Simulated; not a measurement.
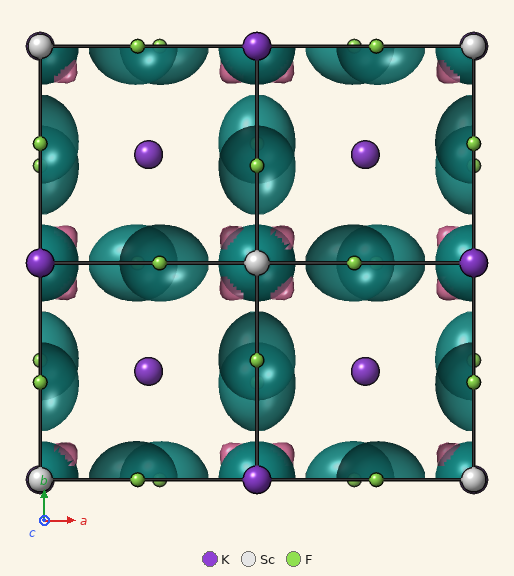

The picture shows: K3ScF6. Density of the crystal less the sum of free-atom densities: teal surfaces at +0.06 and pink ones at −0.06 e/Å³, in the conventional cell seen along the c axis (the regions close to the nuclei are left out). Cores are masked to 1.0 Å (K), 1.0 Å (Sc) and 0.6 Å (F).

Space group Fm-3m. The cell comes from a database of computed structures, not from a measurement.

Theory: DFT PBE, scalar-relativistic, plane waves, PAW.

In a PAW calculation such maps are meaningful between the atoms, not at the nuclei.

Where does charge go when the atoms form this crystal?

F–Sc (2.01 Å): Δρ is +0.07 e/Å³ at the midpoint (inside or at the edge of a masked core, so read it with care). F–K (2.47 Å): Δρ is about zero at the midpoint (close to a masked core, so read it with care). Over the whole cell, outside the masked cores, the largest gain lies at the edge of the masked core of F, and the largest loss lies at the edge of the masked core of Sc. The rearranged charge, half the integral of |Δρ|, is about 0.22 e an atom. Bader charges: K +0.90, Sc +2.16 and F −0.81 e.

Cost of the run: 84 s on 1 thread of Arm Neoverse N1 (shared host), peak memory 0.46 GiB.
